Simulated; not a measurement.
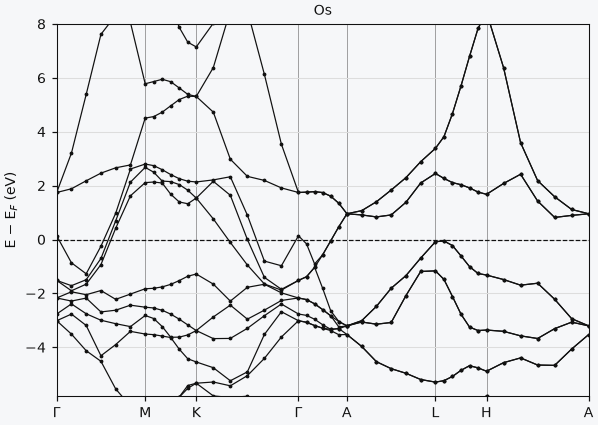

Write a caption that states what the plot shows.

Band structure of hcp Os, space group P6_3/mmc (No. 194), 2 atoms in the cell (a = 2.734 Å, c = 4.320 Å (hexagonal axes)). LDA, all-electron LAPW, no spin polarisation, no spin-orbit coupling, 11×11×6 k mesh, Fermi-Dirac smearing of 0.05 eV. Energies are counted from the Fermi level. The path runs straight from each named point to the next. The path has few k points, so lines between them are rough.

A metal: bands cross the Fermi level along this path. At A the nearest levels lie 3.21 eV below and 0.95 eV above the Fermi level.

Spin-orbit coupling is left out, which matters for Os. The cell is at −9 GPa in this functional. Bands are joined in order of energy, so crossings between the computed points show as kinks or gaps.

The LDA band structure behind this (2 atoms in its input) took 31 s of wall time on one thread of Arm Neoverse V2, with a peak memory of 0.42 GiB. The host was shared, and the program was a development build.
